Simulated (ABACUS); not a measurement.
## Energy of PtS along an even scaling of the cell

System: PtS (P4₂/mmc, 4 atoms in the cell).
Method: Kohn-Sham DFT of a periodic cell, PBE, PseudoDojo NC SR 0.4.1 PBE standard, no spin polarisation (ABACUS 3.10.1).

The 7 runs differ only in the geometry, by an even scaling of the cell at fixed fractional positions. The structure derives from a Materials Project entry.

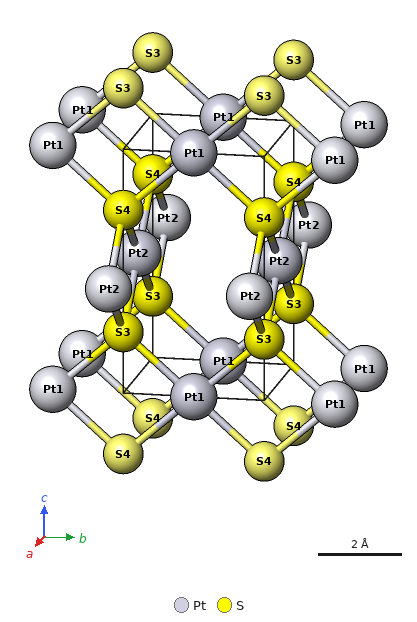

Figure 1. The structure of run 4 (ball-and-stick view of the cell of the calculation, seen slightly off an axis; neighbours outside the cell are drawn fainter; atoms are numbered from 1 in the order of the input).

## Input of run 4
```
INPUT_PARAMETERS
suffix              PtS
calculation         scf
basis_type          pw
pseudo_dir          ./
symmetry            1
dft_functional      pbe
ecutwfc             84
pseudo_rcut         10
nspin               1
nbands              29
ks_solver           dav
smearing_method     fd
smearing_sigma      0.00367493
scf_thr             1e-08
scf_nmax            100
mixing_type         broyden
mixing_beta         0.7
cal_force           1
cal_stress          1
kpar                4
```

## File STRU of run 4
```
ATOMIC_SPECIES
Pt 195.0840 Pt.upf
S 32.0600 S.upf

LATTICE_CONSTANT
1.8897261246

LATTICE_VECTORS
3.4944617300 0.0000000000 0.0000000000
0.0000000000 3.4944617300 0.0000000000
0.0000000000 0.0000000000 6.1162938900

ATOMIC_POSITIONS
Direct

Pt
0.0
2
0.0000000000 0.5000000000 0.0000000000 1 1 1
0.5000000000 0.0000000000 0.5000000000 1 1 1

S
0.0
2
0.0000000000 0.0000000000 0.2500000000 1 1 1
0.0000000000 0.0000000000 0.7500000000 1 1 1
```

## File KPT of run 4
```
K_POINTS
0
Gamma
8 8 5 0 0 0
```

Command:
```bash
OMP_NUM_THREADS=1 mpirun -np 4 abacus > log
```

Run 2 differs from it as follows:
```diff
-3.4944617300 0.0000000000 0.0000000000
-0.0000000000 3.4944617300 0.0000000000
-0.0000000000 0.0000000000 6.1162938900
+3.4472334847 0.0000000000 0.0000000000
+0.0000000000 3.4472334847 0.0000000000
+0.0000000000 0.0000000000 6.0336311367
```

## Results, with one run withheld

| run | volume per atom (Å³) | free energy per atom, from the lowest run given (meV) | pressure (GPa) | gap on the mesh (eV) |
| --- | --- | --- | --- | --- |
| 1 | 17.552 | 55.23 | 13.38 | 0.76 |
| 2 | 17.925 | ? | ? | ? |
| 3 | 18.298 | 11.55 | 5.65 | 0.55 |
| 4 | 18.672 | 2.22 | 2.40 | 0.46 |
| 5 | 19.045 | 0.00 | −0.46 | 0.37 |
| 6 | 19.419 | 4.08 | −3.00 | 0.29 |
| 7 | 19.792 | 13.74 | −5.26 | 0.21 |

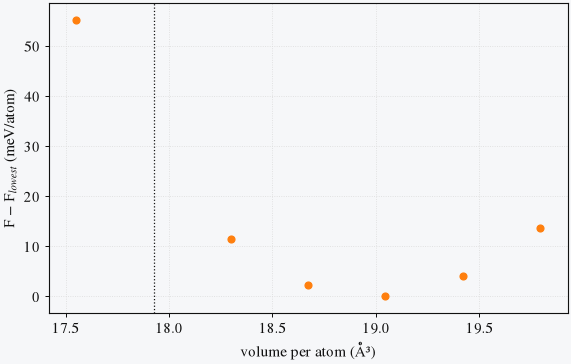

Figure 2. Free energy per atom of the runs given; the dotted line marks run 2.

Fit the runs given and predict run 2.

A cubic polynomial in V^(−2/3) (the Birch–Murnaghan form), fitted to the 6 runs given, misses them by at most 0.01 meV per atom. With x = V^(−2/3) − 0.14158 Å⁻², it reads F = 0.9659 + 2005.3 x + 9.5686e+05 x² + 3.7987e+06 x³ (meV per atom). At run 2 it gives 28.88 meV per atom, and the run itself gives 28.88. The slope of the fit gives a pressure −dF/dV of 9.30 GPa there, and the run prints 9.29 GPa. The fit has its minimum at 18.983 Å³ per atom, where V d²F/dV² gives 140 GPa. Cell shape and fractional positions are held, so this is the stiffness under even scaling; the relaxed bulk modulus wasn't computed. The gap on the mesh goes, without turning, from 0.76 eV in run 1 to 0.21 eV in run 7; run 2 has 0.65 eV. These are gaps of this functional on this mesh, which can miss the band edges; they aren't the measured gap.

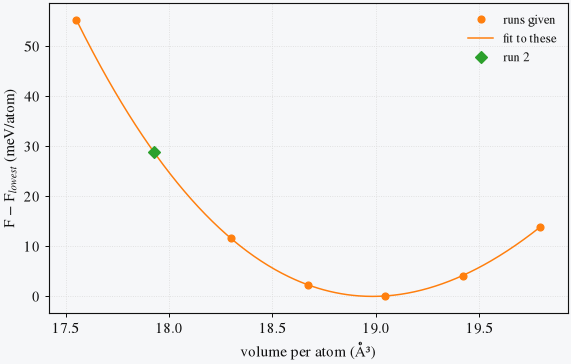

Figure 3. The fit and the withheld run.

## Some lines of the output (run 2)
```
[...]
                          Volume (Bohr^3) = 483.857
                             Volume (A^3) = 71.7001
 E_Fermi        1.0291677121         14.0025450816
 E_Fermi        0.9363394020         12.7395511290
 E_Fermi        0.9943108593         13.5282932697
 E_Fermi        0.9916314043         13.4918374142
 E_Fermi        0.9909543799         13.4826260252
 E_Fermi        0.9912169688         13.4861987294
 E_KS(sigma->0) -566.6345440630      -7709.4584828889
 E_Fermi        0.9912238717         13.4862926487
 final etot is -7709.4584969 eV
 EFERMI = 13.486292649 eV
 TOTAL-PRESSURE: 92.865895 KBAR
 !FINAL_ETOT_IS -7709.4584969144116258 eV
```

Notes: Spin–orbit coupling is left out, which matters for Pt.

Time and hardware: 7 timed runs behind this (PBE equation of state; inputs of 4 atoms) took 54 to 71 s of wall time each (median 59 s), on 4 MPI ranks of Intel Xeon Platinum 8259CL (Skylake/Cascade Lake). The hosts were shared with other jobs, which can slow a run.
